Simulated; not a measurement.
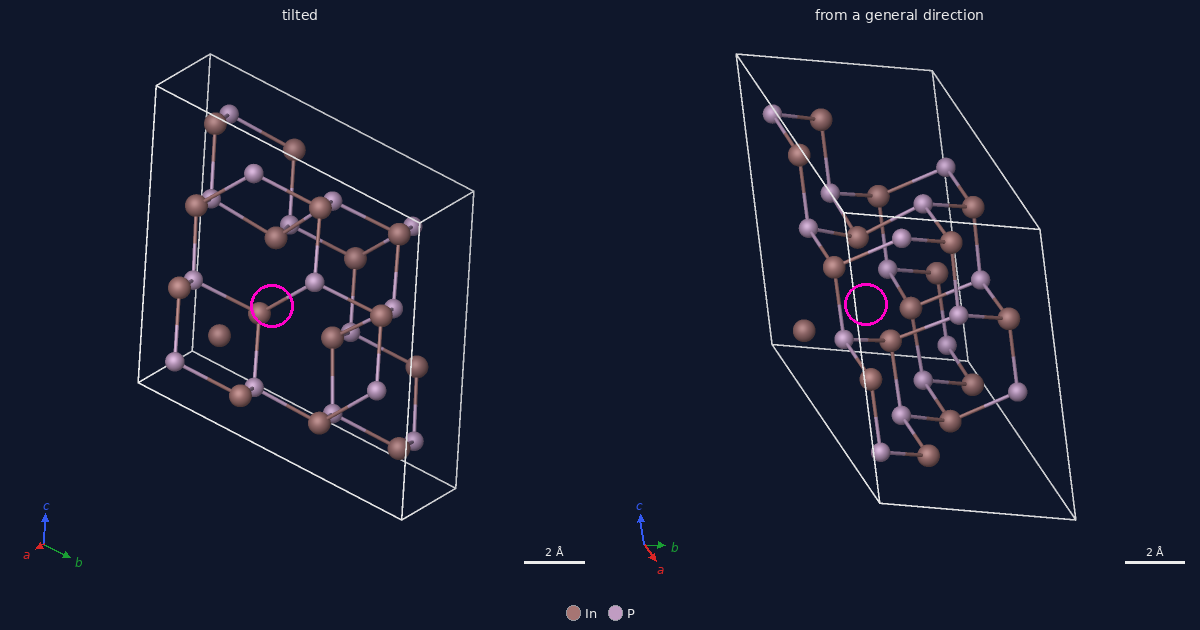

We look at a ball-and-stick model of the crystal slightly off an axis and from a general direction. The edges of the supercell are marked. The host is InP, in a cell of 32 sites, and the cell is neutral. A ring marks the defect's site.

Question: Describe the defect.

Answer: A phosphorus vacancy. Around the empty site lie four In at about 2.4 Å.

Computational set-up: DFT PBE, scalar-relativistic, plane waves, PAW, a kinetic-energy cutoff of 420 eV, k-mesh 2×2×2, Gaussian smearing of 0.02 eV, collinear spins.

Question: Is a magnetic moment found?

Answer: Yes, a net moment of 0.5 μB per cell in this solution, though bands are partly filled on the k-mesh, so it needn't be a moment of the defect.

The atoms were relaxed in the host's cell with DFT PBE, scalar-relativistic, plane waves, PAW.

A run of the PBE relaxation behind this (31 atoms in its input) took 1.8 min of wall time on 4 threads of Arm Neoverse V1, with a peak memory of 2.8 GiB. The machine was shared with other jobs. The program was a development build.
